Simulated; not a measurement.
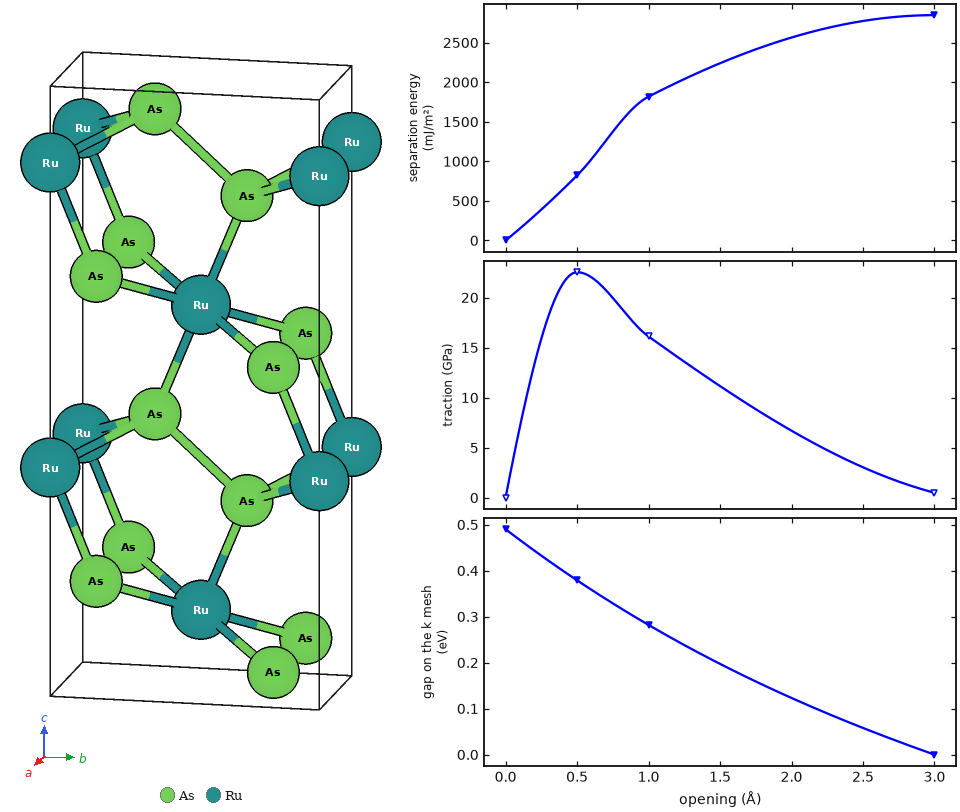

Plotted: separation energy, traction and gap on the k mesh against opening for As₂Ru, space group Pnnm (No. 58). The cell is drawn beside the plot.

Structure:
```yaml
crystal:
  lattice:
    - [0.00000, 0.00000, -3.01015]
    - [-5.48292, 0.00000, 0.00000]
    - [0.00000, 12.47785, 0.00000]
  atoms:
    - { symbol: As, position: [0.00000, 0.82904, 0.05771] }
    - { symbol: As, position: [0.00000, 0.82904, 0.55771] }
    - { symbol: As, position: [0.00000, 0.17096, 0.19229] }
    - { symbol: As, position: [0.00000, 0.17096, 0.69229] }
    - { symbol: As, position: [0.50000, 0.32904, 0.94229] }
    - { symbol: As, position: [0.50000, 0.32904, 0.44229] }
    - { symbol: As, position: [0.50000, 0.67096, 0.30771] }
    - { symbol: As, position: [0.50000, 0.67096, 0.80771] }
    - { symbol: Ru, position: [0.00000, 0.00000, 0.37500] }
    - { symbol: Ru, position: [0.00000, 0.00000, 0.87500] }
    - { symbol: Ru, position: [0.50000, 0.50000, 0.12500] }
    - { symbol: Ru, position: [0.50000, 0.50000, 0.62500] }
```

Computed with an electronic-structure code: rigid opening of a crystal across a plane by lengthening cell vector c along the normal, one cut a cell, unrelaxed, by plane-wave density functional theory with PAW datasets, free energies less that of the undisturbed cell; scalar-relativistic. Level: PBE, no spin polarisation.

```csv
setting,value
wave cutoff,420 eV
k mesh,11×6×3
occupations,Gaussian
smearing width,0.05 eV
k shift,"(0, 0, 0) (mesh steps)"
start,relaxed
height of the cut,0 (fraction of cell vector c)
```

What does the separation energy do across the range?

Answer. It rises from 0.0 mJ/m² at opening 0.0 Å to 2848.1 mJ/m² at 3.0 Å.

What does the traction do across the range?

Answer. It goes from 0.02 GPa at opening 0.0 Å to 0.50 GPa at 3.0 Å, not monotonically, with a high of 22.53 GPa at 0.5 Å.

How does the gap on the k mesh respond?

Answer. It is zero at opening 3.0 Å and open elsewhere, at most 0.490 eV at 0.0 Å.

Keep in mind: gap closes along the scan on a mesh chosen for the insulator; odd k mesh can miss points on the zone edge.

Timing: 4 of the runs behind this (PBE single point; inputs of 12 atoms) needed 34 to 73 s of wall time each, on 2 threads of Arm Neoverse V2. Launch command: `dft run input.yaml --threads 2 --pin off --max-ram 5120MiB --backend cpu --events-out ev --progress --plain --runs-dir out`. The hosts were shared, and the program was a development build.
